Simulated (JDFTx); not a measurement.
## Geometry relaxation of Mg (part 2 of 2)

Continued. System: Mg (4 atoms in the cell). Method: Kohn-Sham DFT of a periodic cell, LDA, PseudoDojo-SR-LDA-0.4.1-standard, no spin polarisation (JDFTx 1.7.0 (patched build)); cutoff 1142.88 eV, 6×6×2 k-mesh, fermi-dirac of 0.05 eV. The structure derives from a Materials Project entry.

Geometry of the input (Å; fractional positions):
```
3.1768  0.0000  0.0000
-1.5884  2.7512  0.0000
0.0000  0.0000  10.3189
Mg 0.6667  0.3333  0.7500
Mg 0.0000  0.0000  0.5000
Mg 0.3333  0.6667  0.2500
Mg 0.0000  0.0000  0.0000
```

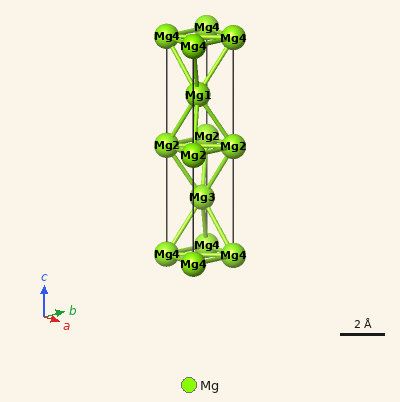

The geometry at step 3 of the log (ball-and-stick view of the cell of the calculation, seen slightly off an axis; atoms are numbered from 1 in the order of the input).

Log, continued
```
-------- Electronic minimization -----------
Will mix electronic density at each iteration.
	FillingsUpdate:  mu: +0.203051858  nElectrons: 40.000000
	FillingsUpdate:  mu: +0.212637956  nElectrons: 40.000000
SCF: Cycle:  0   F: -237.113099876822474   dF: -1.949e-03   |Residual|: 2.320e-03   |deigs|: 1.424e-04
	FillingsUpdate:  mu: +0.212628340  nElectrons: 40.000000
SCF: Cycle:  1   F: -237.113102240301998   dF: -2.363e-06   |Residual|: 1.154e-03   |deigs|: 1.952e-04
	FillingsUpdate:  mu: +0.212616886  nElectrons: 40.000000
SCF: Cycle:  2   F: -237.113102717355588   dF: -4.771e-07   |Residual|: 3.257e-04   |deigs|: 1.974e-04
	FillingsUpdate:  mu: +0.212617779  nElectrons: 40.000000
SCF: Cycle:  3   F: -237.113102755017422   dF: -3.766e-08   |Residual|: 1.693e-04   |deigs|: 3.404e-05
	FillingsUpdate:  mu: +0.212617170  nElectrons: 40.000000
SCF: Cycle:  4   F: -237.113102760144130   dF: -5.127e-09   |Residual|: 6.784e-05   |deigs|: 2.504e-05
	FillingsUpdate:  mu: +0.212617007  nElectrons: 40.000000
SCF: Cycle:  5   F: -237.113102761045553   dF: -9.014e-10   |Residual|: 2.300e-05   |deigs|: 8.751e-06
	FillingsUpdate:  mu: +0.212616760  nElectrons: 40.000000
SCF: Cycle:  6   F: -237.113102761141306   dF: -9.575e-11   |Residual|: 1.900e-05   |deigs|: 6.442e-06
SCF: Converged (|Delta E|<1.000000e-09 for 2 iters).

Setting wave functions to eigenvectors of Hamiltonian
# Lattice vectors:
R =
[      5.91255     -2.95628            0  ]
[            0      5.12042            0  ]
[            0            0      19.3451  ]
unit cell volume = 585.668

# Strain tensor in Cartesian coordinates:
[   -0.0151218            0            0  ]
[            0   -0.0151218            0  ]
[            0            0  -0.00793365  ]

# Stress tensor in Cartesian coordinates [Eh/a0^3]:
[  5.20562e-06            0            0  ]
[            0  5.20562e-06            0  ]
[            0            0 -1.06857e-05  ]

# Ionic positions in lattice coordinates:
ion Mg   0.666666666666667   0.333333333333333   0.750000000000000 1
ion Mg   0.000000000000000   0.000000000000000   0.500000000000000 1
ion Mg   0.333333333333333   0.666666666666667   0.250000000000000 1
ion Mg   0.000000000000000   0.000000000000000  -0.000000000000000 1

# Forces in Cartesian coordinates:
force Mg   0.000000000000000   0.000000000000000   0.000000000000000 1
force Mg  -0.000000000000000  -0.000000000000000  -0.000000000000000 1
force Mg   0.000000000000000   0.000000000000000   0.000000000000000 1
force Mg   0.000000000000000   0.000000000000000   0.000000000000000 1

# Energy components:
   Eewald =     -109.5966023329457073
       EH =       85.1934085680260722
     Eloc =     -244.5429171206176591
      Enl =      -72.6553376743263470
      Exc =      -30.7395312008222312
       KE =      135.2285684767347220
-------------------------------------
     Etot =     -237.1124112839511326
       TS =        0.0006914771901679
-------------------------------------
        F =     -237.1131027611413060

LatticeMinimize: Iter:   2  F: -237.113102761141306  |grad|_K:  8.968e-04  alpha:  1.000e+00  linmin: -2.598e-01

#--- Lowdin population analysis ---
# oxidation-state Mg +0.562 +0.563 +0.562 +0.563

-------- Electronic minimization -----------
Will mix electronic density at each iteration.
	FillingsUpdate:  mu: +0.212616760  nElectrons: 40.000000
	FillingsUpdate:  mu: +0.213091699  nElectrons: 40.000000
SCF: Cycle:  0   F: -237.113118952015924   dF: -4.803e-05   |Residual|: 2.266e-04   |deigs|: 1.473e-05
	FillingsUpdate:  mu: +0.213090484  nElectrons: 40.000000
SCF: Cycle:  1   F: -237.113118994566719   dF: -4.255e-08   |Residual|: 1.427e-04   |deigs|: 8.316e-06
	FillingsUpdate:  mu: +0.213088531  nElectrons: 40.000000
SCF: Cycle:  2   F: -237.113119005434982   dF: -1.087e-08   |Residual|: 1.919e-05   |deigs|: 6.329e-06
	FillingsUpdate:  mu: +0.213088667  nElectrons: 40.000000
SCF: Cycle:  3   F: -237.113119006563494   dF: -1.129e-09   |Residual|: 5.985e-06   |deigs|: 2.461e-06
	FillingsUpdate:  mu: +0.213088592  nElectrons: 40.000000
SCF: Cycle:  4   F: -237.113119006799991   dF: -2.365e-10   |Residual|: 2.214e-06   |deigs|: 2.319e-06
	FillingsUpdate:  mu: +0.213088614  nElectrons: 40.000000
SCF: Cycle:  5   F: -237.113119006828754   dF: -2.876e-11   |Residual|: 5.778e-07   |deigs|: 2.295e-06
SCF: Converged (|Delta E|<1.000000e-09 for 2 iters).

Setting wave functions to eigenvectors of Hamiltonian
# Lattice vectors:
R =
[       5.9045     -2.95225            0  ]
[            0      5.11344            0  ]
[            0            0      19.3992  ]
unit cell volume = 585.708

# Strain tensor in Cartesian coordinates:
[   -0.0164634            0            0  ]
[            0   -0.0164634            0  ]
[            0            0  -0.00515765  ]

# Stress tensor in Cartesian coordinates [Eh/a0^3]:
[  1.24513e-06            0            0  ]
[            0  1.24513e-06            0  ]
[            0            0 -2.54588e-06  ]

# Ionic positions in lattice coordinates:
ion Mg   0.666666666666667   0.333333333333333   0.750000000000000 1
ion Mg   0.000000000000000   0.000000000000000   0.500000000000000 1
ion Mg   0.333333333333333   0.666666666666667   0.250000000000000 1
ion Mg   0.000000000000000   0.000000000000000  -0.000000000000000 1

# Forces in Cartesian coordinates:
force Mg   0.000000000000000  -0.000000000000000   0.000000000000000 1
force Mg  -0.000000000000000  -0.000000000000000  -0.000000000000000 1
force Mg  -0.000000000000000   0.000000000000000   0.000000000000000 1
force Mg  -0.000000000000000   0.000000000000000  -0.000000000000000 1

# Energy components:
   Eewald =     -109.5937241923707290
       EH =       85.1947607004423162
     Eloc =     -244.5469468727831952
      Enl =      -72.6552861831223282
      Exc =      -30.7394403820861264
       KE =      135.2281735179994655
-------------------------------------
     Etot =     -237.1124634119205723
       TS =        0.0006555949081674
-------------------------------------
        F =     -237.1131190068287538

LatticeMinimize: Iter:   3  F: -237.113119006828754  |grad|_K:  2.139e-04  alpha:  1.000e+00  linmin: -1.000e+00

#--- Lowdin population analysis ---
# oxidation-state Mg +0.562 +0.562 +0.562 +0.562

-------- Electronic minimization -----------
Will mix electronic density at each iteration.
	FillingsUpdate:  mu: +0.213088614  nElectrons: 40.000000
	FillingsUpdate:  mu: +0.213242675  nElectrons: 40.000000
SCF: Cycle:  0   F: -237.113119831170025   dF: -4.441e-06   |Residual|: 8.303e-05   |deigs|: 2.400e-06
	FillingsUpdate:  mu: +0.213242369  nElectrons: 40.000000
SCF: Cycle:  1   F: -237.113119886305384   dF: -5.514e-08   |Residual|: 3.967e-05   |deigs|: 2.319e-06
	FillingsUpdate:  mu: +0.213242081  nElectrons: 40.000000
SCF: Cycle:  2   F: -237.113119891509797   dF: -5.204e-09   |Residual|: 1.691e-05   |deigs|: 2.248e-06
	FillingsUpdate:  mu: +0.213241926  nElectrons: 40.000000
SCF: Cycle:  3   F: -237.113119892185381   dF: -6.756e-10   |Residual|: 2.031e-06   |deigs|: 2.142e-06
	FillingsUpdate:  mu: +0.213241929  nElectrons: 40.000000
SCF: Cycle:  4   F: -237.113119892287358   dF: -1.020e-10   |Residual|: 1.860e-06   |deigs|: 2.085e-06
SCF: Converged (|Delta E|<1.000000e-09 for 2 iters).

Setting wave functions to eigenvectors of Hamiltonian
# Lattice vectors:
R =
[      5.90201       -2.951            0  ]
[            0      5.11129            0  ]
[            0            0       19.416  ]
unit cell volume = 585.721

# Strain tensor in Cartesian coordinates:
[   -0.0168779            0            0  ]
[            0   -0.0168779            0  ]
[            0            0  -0.00429685  ]

# Stress tensor in Cartesian coordinates [Eh/a0^3]:
[ -5.29165e-08            0            0  ]
[            0 -5.29165e-08            0  ]
[            0            0  2.24353e-07  ]

# Ionic positions in lattice coordinates:
ion Mg   0.666666666666667   0.333333333333333   0.750000000000000 1
ion Mg   0.000000000000000  -0.000000000000000   0.500000000000000 1
ion Mg   0.333333333333333   0.666666666666667   0.250000000000000 1
ion Mg   0.000000000000000  -0.000000000000000   0.000000000000000 1

# Forces in Cartesian coordinates:
force Mg   0.000000000000000  -0.000000000000000   0.000000000000000 1
force Mg   0.000000000000000  -0.000000000000000  -0.000000000000000 1
force Mg  -0.000000000000000   0.000000000000000  -0.000000000000000 1
force Mg  -0.000000000000000   0.000000000000000   0.000000000000000 1

# Energy components:
   Eewald =     -109.5926994516136403
       EH =       85.1953563695176967
     Eloc =     -244.5485309148266708
      Enl =      -72.6552579955186815
      Exc =      -30.7394191704364204
       KE =      135.2280784032615486
-------------------------------------
     Etot =     -237.1124727596161677
       TS =        0.0006471326711860
-------------------------------------
        F =     -237.1131198922873580

LatticeMinimize: Iter:   4  F: -237.113119892287358  |grad|_K:  1.635e-05  alpha:  1.000e+00  linmin:  9.607e-01

#--- Lowdin population analysis ---
# oxidation-state Mg +0.562 +0.562 +0.562 +0.562

-------- Electronic minimization -----------
Will mix electronic density at each iteration.
	FillingsUpdate:  mu: +0.213241929  nElectrons: 40.000000
	FillingsUpdate:  mu: +0.213242355  nElectrons: 40.000000
SCF: Cycle:  0   F: -237.113119887563755   dF: -1.229e-08   |Residual|: 3.459e-06   |deigs|: 2.028e-06
	FillingsUpdate:  mu: +0.213242369  nElectrons: 40.000000
SCF: Cycle:  1   F: -237.113119897569078   dF: -1.001e-08   |Residual|: 4.544e-06   |deigs|: 3.303e-05
	FillingsUpdate:  mu: +0.213242370  nElectrons: 40.000000
SCF: Cycle:  2   F: -237.113119897608215   dF: -3.914e-11   |Residual|: 4.459e-06   |deigs|: 1.639e-05
	FillingsUpdate:  mu: +0.213242363  nElectrons: 40.000000
SCF: Cycle:  3   F: -237.113119897615576   dF: -7.361e-12   |Residual|: 3.266e-06   |deigs|: 2.223e-06
SCF: Converged (|Delta E|<1.000000e-09 for 2 iters).

Setting wave functions to eigenvectors of Hamiltonian
# Lattice vectors:
R =
[       5.9021     -2.95105            0  ]
[            0      5.11137            0  ]
[            0            0      19.4147  ]
unit cell volume = 585.7

# Strain tensor in Cartesian coordinates:
[   -0.0168618            0            0  ]
[            0   -0.0168618            0  ]
[            0            0  -0.00436569  ]

# Stress tensor in Cartesian coordinates [Eh/a0^3]:
[ -2.10834e-08            0            0  ]
[            0 -2.10834e-08            0  ]
[            0            0  1.05845e-08  ]

# Ionic positions in lattice coordinates:
ion Mg   0.666666666666667   0.333333333333333   0.750000000000000 1
ion Mg   0.000000000000000  -0.000000000000000   0.500000000000000 1
ion Mg   0.333333333333333   0.666666666666667   0.250000000000000 1
ion Mg   0.000000000000000  -0.000000000000000   0.000000000000000 1

# Forces in Cartesian coordinates:
force Mg   0.000000000000000   0.000000000000000   0.000000000000000 1
force Mg   0.000000000000000   0.000000000000000  -0.000000000000000 1
force Mg   0.000000000000000   0.000000000000000   0.000000000000000 1
force Mg   0.000000000000000  -0.000000000000000  -0.000000000000000 1

# Energy components:
   Eewald =     -109.5940472997417743
       EH =       85.1945167913165733
     Eloc =     -244.5463783479674191
      Enl =      -72.6552746300143895
      Exc =      -30.7394461612104770
       KE =      135.2281573752375436
-------------------------------------
     Etot =     -237.1124722723799607
       TS =        0.0006476252356107
-------------------------------------
        F =     -237.1131198976155758

LatticeMinimize: Iter:   5  F: -237.113119897615576  |grad|_K:  2.187e-06  alpha:  1.000e+00  linmin: -6.162e-01
LatticeMinimize: Converged (|Delta F|<1.000000e-06 for 2 iters).

#--- Lowdin population analysis ---
# oxidation-state Mg +0.562 +0.562 +0.562 +0.562

Dumping 'run.eigStats' ...
	eMin: -2.551021 at state 0 ( [ +0.000000 +0.000000 +0.000000 ] spin 0 )
	HOMO: +0.211346 at state 13 ( [ +0.333333 +0.333333 +0.500000 ] spin 0 )
	mu  : +0.213242
	LUMO: +0.214196 at state 10 ( [ +0.166667 +0.333333 +0.000000 ] spin 0 )
	eMax: +0.645193 at state 1 ( [ +0.000000 +0.000000 +0.500000 ] spin 0 )
	HOMO-LUMO gap: +0.002850
	Optical gap  : +0.016398 at state 8 ( [ +0.166667 +0.166667 +0.000000 ] spin 0 )
Done!
```

Trajectory as extended XYZ (Å, eV, eV/Å), 6 frames, from step=0 to step=5
```
4
Lattice="3.1768 0.0000 0.0000 -1.5884 2.7512 0.0000 0.0000 0.0000 10.3188" Properties=species:S:1:pos:R:3:forces:R:3 step=0 energy=-6452.15942
Mg    1.5884    0.9171    7.7391    0.0000   0.0000   0.0000
Mg    0.0000    0.0000    5.1594    0.0000   0.0000   0.0000
Mg    0.0000    1.8341    2.5797    0.0000   0.0000   0.0000
Mg    0.0000    0.0000    0.0000    0.0000   0.0000   0.0000
4
Lattice="3.1666 0.0000 0.0000 -1.5833 2.7423 0.0000 0.0000 0.0000 10.2985" Properties=species:S:1:pos:R:3:forces:R:3 step=1 energy=-6452.16565
Mg    1.5833    0.9141    7.7239    0.0000   0.0000   0.0000
Mg    0.0000    0.0000    5.1493    0.0000   0.0000   0.0000
Mg    0.0000    1.8282    2.5746    0.0000   0.0000   0.0000
Mg    0.0000    0.0000    0.0000    0.0000   0.0000   0.0000
4
Lattice="3.1288 0.0000 0.0000 -1.5644 2.7096 0.0000 0.0000 0.0000 10.2370" Properties=species:S:1:pos:R:3:forces:R:3 step=2 energy=-6452.17622
Mg    1.5644    0.9032    7.6777    0.0000   0.0000   0.0000
Mg    0.0000    0.0000    5.1185    0.0000   0.0000   0.0000
Mg    0.0000    1.8064    2.5592    0.0000   0.0000   0.0000
Mg    0.0000    0.0000    0.0000    0.0000   0.0000   0.0000
4
Lattice="3.1245 0.0000 0.0000 -1.5623 2.7059 0.0000 0.0000 0.0000 10.2656" Properties=species:S:1:pos:R:3:forces:R:3 step=3 energy=-6452.17667
Mg    1.5623    0.9020    7.6992    0.0000   0.0000   0.0000
Mg    0.0000    0.0000    5.1328    0.0000   0.0000   0.0000
Mg    0.0000    1.8039    2.5664    0.0000   0.0000   0.0000
Mg    0.0000    0.0000    0.0000    0.0000   0.0000   0.0000
4
Lattice="3.1232 0.0000 0.0000 -1.5616 2.7048 0.0000 0.0000 0.0000 10.2745" Properties=species:S:1:pos:R:3:forces:R:3 step=4 energy=-6452.17669
Mg    1.5616    0.9016    7.7059    0.0000   0.0000   0.0000
Mg    0.0000    0.0000    5.1373    0.0000   0.0000   0.0000
Mg    0.0000    1.8032    2.5686    0.0000   0.0000   0.0000
Mg    0.0000    0.0000    0.0000    0.0000   0.0000   0.0000
4
Lattice="3.1233 0.0000 0.0000 -1.5616 2.7048 0.0000 0.0000 0.0000 10.2738" Properties=species:S:1:pos:R:3:forces:R:3 step=5 energy=-6452.17669
Mg    1.5616    0.9016    7.7054    0.0000   0.0000   0.0000
Mg    0.0000    0.0000    5.1369    0.0000   0.0000   0.0000
Mg    0.0000    1.8032    2.5685    0.0000   0.0000   0.0000
Mg    0.0000    0.0000    0.0000    0.0000   0.0000   0.0000
```

Results in brief

```csv
quantity,value
outcome,converged
space group (tolerance 0.01 Å),P6₃/mmc (194)
electrons treated,40
free energy,−6452.1767 eV
Fermi energy,5.803 eV
gap on the k-point mesh,none (metallic)
pressure,0.00 GPa
final volume,86.79 Å³
largest force (length of the vector) at the end,under 0.001 eV/Å
final cell,"a = 3.123 Å, b = 3.123 Å, c = 10.274 Å, α = 90.00°, β = 90.00°, γ = 120.00°"
hardware,"1 thread of Intel Xeon (Sapphire Rapids), 32 GiB of memory available, shared host"
```

Points of doubt noted for this run: coarse mesh.
